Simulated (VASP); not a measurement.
## A series of single points on Cu$_{3}$O$_{2}$

System: Cu$_{3}$O$_{2}$ (5 atoms in the cell).
Method: Kohn-Sham DFT of a periodic cell, PBEsol, VASP PAW PBE potentials, recommended, no spin polarisation (VASP 6.6.1).

The 7 runs differ only in the geometry, by an even scaling of the cell at fixed fractional positions. The structure derives from a Materials Project entry.

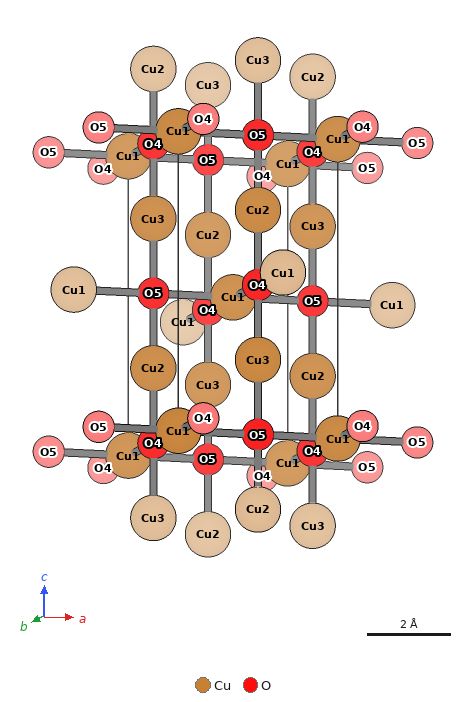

Figure 1. The structure of run 4 (ball-and-stick view of the cell 2 times as large as that of the calculation, set on its symmetry axes, seen at an oblique angle; neighbours outside the cell are drawn fainter; atoms are numbered from 1 in the order of the input). An atom can appear more than once, as a periodic image.

## INCAR of run 4
```
SYSTEM = Cu3O2
  PREC = Accurate
  ENCUT = 520
  EDIFF = 1E-7
  ISMEAR = -1
  SIGMA = 0.05
  LREAL = .FALSE.
  LASPH = .TRUE.
  NELM = 80
  ALGO = Normal
  ISIF = 2
  LWAVE = .FALSE.
  LCHARG = .FALSE.
  GGA = PS
  NBANDS = 30
  KPAR = 2
```

## KPOINTS of run 4
```
regular mesh
0
G
  9 9 9
  0 0 0
```

## POSCAR of run 4
```
Cu3O2
1.0
   -2.0229820000      2.0229820000      3.6736170000
    2.0229820000     -2.0229820000      3.6736170000
    2.0229820000      2.0229820000     -3.6736170000
Cu O
3 2
Direct
    0.0000000000      0.0000000000      0.0000000000
    0.7500000000      0.2500000000      0.5000000000
    0.2500000000      0.7500000000      0.5000000000
    0.5000000000      0.0000000000      0.5000000000
    0.0000000000      0.5000000000      0.5000000000
```

Command:
```bash
cat potpaw_PBE.64/Cu/POTCAR potpaw_PBE.64/O/POTCAR > POTCAR
mpirun -np 2 vasp_std > vasp.out
```

Lattice vectors (Å) and fractional positions of run 4:
```
  -2.022982    2.022982    3.673617
   2.022982   -2.022982    3.673617
   2.022982    2.022982   -3.673617
Cu  0.000000  0.000000  0.000000
Cu  0.750000  0.250000  0.500000
Cu  0.250000  0.750000  0.500000
O   0.500000  0.000000  0.500000
O  -0.000000  0.500000  0.500000
```

Run 3 differs from it as follows:
```diff
-   -2.0229820000      2.0229820000      3.6736170000
-    2.0229820000     -2.0229820000      3.6736170000
-    2.0229820000      2.0229820000     -3.6736170000
+   -2.0094045305      2.0094045305      3.6489611095
+    2.0094045305     -2.0094045305      3.6489611095
+    2.0094045305      2.0094045305     -3.6489611095
```

## Results, with one run withheld

```csv
run,volume per atom (Å³),"free energy per atom, from the lowest run given (meV)",pressure (GPa)
1,11.306,3.04,3.54
2,11.546,0.00,0.19
3,11.787,?,?
4,12.027,7.67,−5.45
5,12.268,17.35,−7.79
6,12.508,30.34,−9.86
7,12.749,46.26,−11.69
```

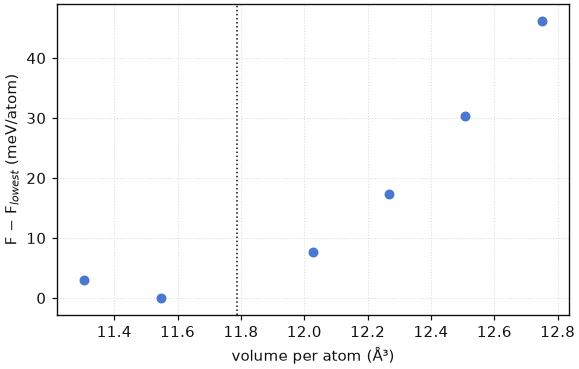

Figure 2. Free energy per atom of the runs given; the dotted line marks run 3.

Fit the runs given and predict run 3.

A cubic polynomial in V^(−2/3) (the Birch–Murnaghan form), fitted to the 6 runs given, misses them by at most 0.02 meV per atom. With x = V^(−2/3) − 0.19026 Å⁻², it reads F = 8.4271 − 3254.4 x + 3.091e+05 x² + 7.3722e+05 x³ (meV per atom). At run 3 it gives 1.73 meV per atom, and the run itself gives 1.72. The slope of the fit gives a pressure −dF/dV of −2.62 GPa there, and the run prints −2.78 GPa. The two needn't agree exactly: the fit is approximate, and the printed stress carries an error of its own. The fit has its minimum at 11.575 Å³ per atom, where V d²F/dV² gives 151 GPa. Cell shape and fractional positions are held, so this is the stiffness under even scaling; the relaxed bulk modulus wasn't computed.

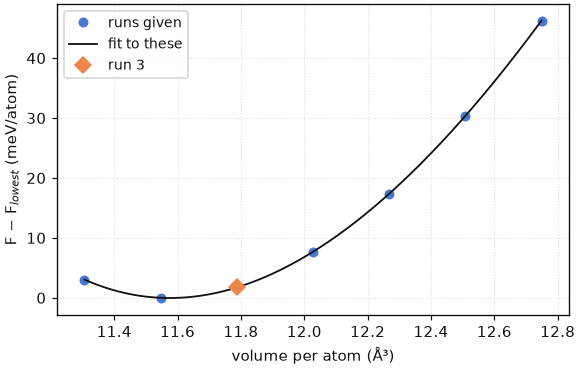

Figure 3. The fit and the withheld run.

## OSZICAR and lines of OUTCAR (run 3)
```
N       E                     dE             d eps       ncg     rms          rms(c)
DAV:   1     0.433886694257E+03    0.43389E+03   -0.20862E+04  4660   0.235E+03
DAV:   2     0.365993324642E+02   -0.39729E+03   -0.37369E+03  4560   0.442E+02
DAV:   3    -0.288596531450E+02   -0.65459E+02   -0.61869E+02  6046   0.203E+02
DAV:   4    -0.322003934265E+02   -0.33407E+01   -0.33157E+01  6232   0.508E+01
DAV:   5    -0.322392769430E+02   -0.38884E-01   -0.38869E-01  5986   0.567E+00    0.196E+01
DAV:   6    -0.293131390349E+02    0.29261E+01   -0.59487E+01  6378   0.169E+02    0.148E+01
DAV:   7    -0.249101705472E+02    0.44030E+01   -0.17085E+01  5694   0.116E+02    0.313E+00
DAV:   8    -0.250731005072E+02   -0.16293E+00   -0.24631E+00  6488   0.145E+01    0.210E+00
DAV:   9    -0.250195297763E+02    0.53571E-01   -0.21034E-01  6640   0.168E+01    0.172E+00
DAV:  10    -0.249937134753E+02    0.25816E-01   -0.18516E-01  6982   0.147E+01    0.811E-01
DAV:  11    -0.249879216883E+02    0.57918E-02   -0.27268E-02  6952   0.286E+00    0.699E-01
DAV:  12    -0.249815147251E+02    0.64070E-02   -0.19917E-02  6944   0.137E+00    0.165E-01
DAV:  13    -0.249815351062E+02   -0.20381E-04   -0.16802E-03  6010   0.468E-01    0.122E-01
DAV:  14    -0.249813997834E+02    0.13532E-03   -0.46592E-04  7378   0.360E-01    0.203E-02
DAV:  15    -0.249814014148E+02   -0.16314E-05   -0.58559E-05  6408   0.947E-02    0.565E-03
DAV:  16    -0.249814011955E+02    0.21939E-06   -0.42328E-06  6666   0.318E-02    0.155E-03
DAV:  17    -0.249814012838E+02   -0.88343E-07   -0.37647E-07  4836   0.717E-03
   1 F= -.24981401E+02 E0= -.24973226E+02  d E =-.163509E-01
[... from OUTCAR:]
  free energy    TOTEN  =       -24.98140128 eV
  energy without entropy =      -24.96505034  energy(sigma->0) =      -24.97322581
 E-fermi :   4.4337     XC(G=0): -11.5263     alpha+bet :-10.6119
  free  energy   TOTEN  =       -24.9814012838 eV
  energy  without entropy=      -24.9650503448  energy(sigma->0) =      -24.97322581
```

Notes: The run has no spin polarisation, so a magnetic state may lie lower.

Wall time of the runs with 5 atoms in the input: PBEsol equation of state (6 runs), 43 to 49 s each; PBEsol single point, 46 s. They ran on 2 MPI ranks of Intel Xeon 6975P-C (Granite Rapids). The times give a sense of scale, and aren't a controlled comparison. The hosts were shared with other jobs, which can slow a run.
